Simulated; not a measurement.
```cif
data_structure
_symmetry_space_group_name_H-M 'P 1'
_symmetry_Int_Tables_number 1
_cell_length_a 3.9609
_cell_length_b 3.9609
_cell_length_c 17.4284
_cell_angle_alpha 90.000
_cell_angle_beta 90.000
_cell_angle_gamma 120.000
_cell_volume 236.80
loop_
_atom_site_label
_atom_site_type_symbol
_atom_site_fract_x
_atom_site_fract_y
_atom_site_fract_z
_atom_site_occupancy
In1 In 0.33333 0.66667 0.33030 1
In2 In 0.66667 0.33333 0.83030 1
In3 In 0.66667 0.33333 0.66970 1
In4 In 0.33333 0.66667 0.16970 1
Se1 Se 0.33333 0.66667 0.59732 1
Se2 Se 0.66667 0.33333 0.09732 1
Se3 Se 0.66667 0.33333 0.40268 1
Se4 Se 0.33333 0.66667 0.90268 1
```

Space group P6₃/mmc; a cell that goes back to a database of computed crystals (as listed there, or changed since), not necessarily the ambient phase.

Method: DFT LDA, spin-orbit coupling, plane waves, PAW.

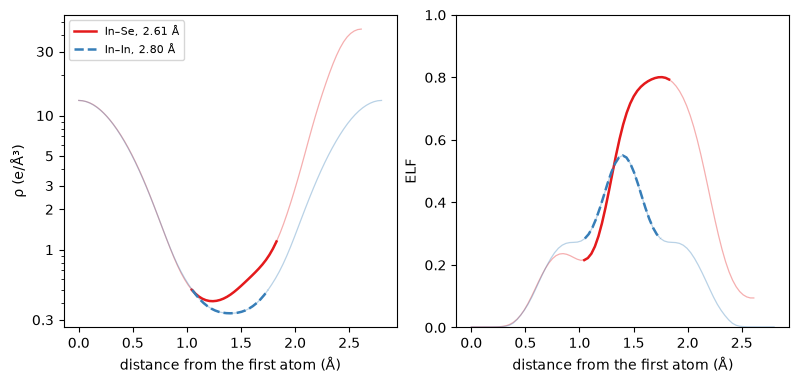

InSe. Valence electron density and ELF along straight lines between neighbouring atoms. Thin, pale parts lie inside the atomic spheres.

Core electrons are frozen (PAW), and the valence fields are smoothed inside the atomic spheres.

> What can be read from the curves?

In–Se (2.61 Å): the density is about 0.42 e/Å³ at the midpoint; the ELF is about 0.50 at the midpoint.
In–In (2.80 Å): the density is about 0.34 e/Å³ at the midpoint; the ELF reaches about 0.55 near the midpoint.

Timing: the LDA single point with spin-orbit coupling behind this (8 atoms in its input) needed 26 s (wall time) on 8 threads of AMD EPYC 9R45 (Zen 5), with a peak memory of 4.4 GiB. Command: `dft run input.yaml --threads 8 --pin off --max-ram 22528MiB --backend cpu --events-out ev --progress --plain --runs-dir out`. The host was shared with other jobs. The program was a development build.
